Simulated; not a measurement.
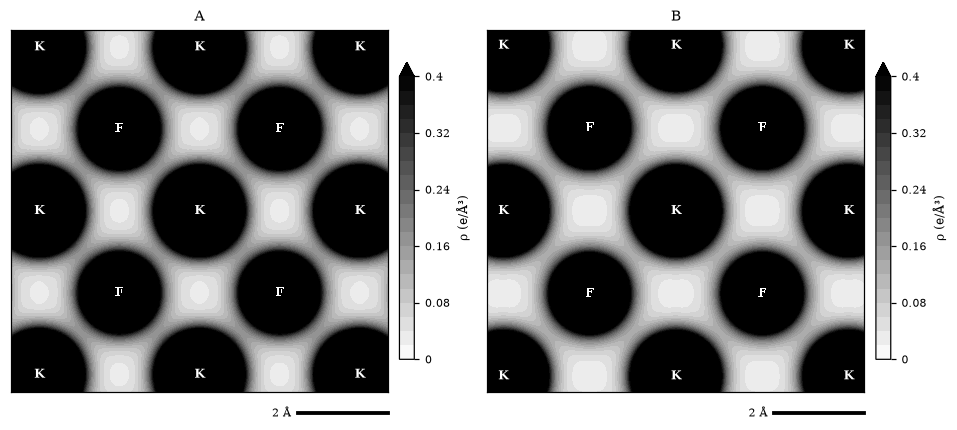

KF. The valence pseudo-density of two cells that differ in size and shape, on the (110) plane of each (indices in the axes of the calculation cell), at one length scale and on one colour scale; one has 16.4 and the other 18.6 Å³ an atom.

The calculation used an electronic-structure code, DFT LDA, scalar-relativistic, plane waves, PAW.

Question: Which panel shows the smaller cell, and what does the compression change?

Answer: Panel A is the smaller cell, by 12 % in volume. From the larger cell to the smaller, K–F goes from 2.65 to 2.54 Å, and the density at its midpoint from 0.13 to 0.17 e/Å³; the pressure goes from −2.9 to 2.4 GPa; the Kohn–Sham gap goes from 5.9 eV to 6.6 eV.

Timing: of two timed runs behind this (LDA single point; inputs of 2 atoms), the shorter took 2 s of wall time and the longer 2.1 s, on one thread of Arm Neoverse V2. The hosts were shared, and the program was a development build.
